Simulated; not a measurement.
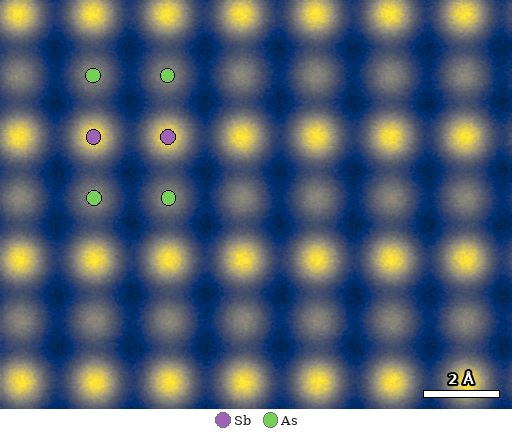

HAADF-like image of SbAs (R-3m, No. 166) along [210]. The image is simulated as a sum over atoms of Z^1.6, blurred by a 0.99 Å probe (no channelling). The probe carries 15 % of its weight in a tail 2.5 times as wide. The display is stretched by a gamma of 0.8; percentages refer to the linear signal. Shot noise and a slight drift were added. Atomic positions: a calculation's input that goes back to an entry of the Crystallography Open Database (an earlier step may have relaxed or displaced it).

Coloured dots in one corner mark the columns of the model.

What can be read from this image?

Answer. The columns repeat on a rectangular net of 2.03 × 3.35 Å (plane group p2mm). The brightest columns hold 1 Sb per repeat; in falling brightness follow 1 As (about 50 %). Brightness is counted from the darkest point of the image. The closest visible columns (Sb and As) are 1.68 Å apart in projection. Along the beam the structure repeats every 7.04 Å (by the cell; the image doesn't show it).

| column | atoms along the beam per repeat | peak brightness |
| --- | --- | --- |
| Sb | 1 Sb | 100 % |
| As | 1 As | 50 % |

The PBEsol single point behind this (2 atoms in its input) needed 8 s of wall time on 4 threads (processor not recorded). The program was a development build.
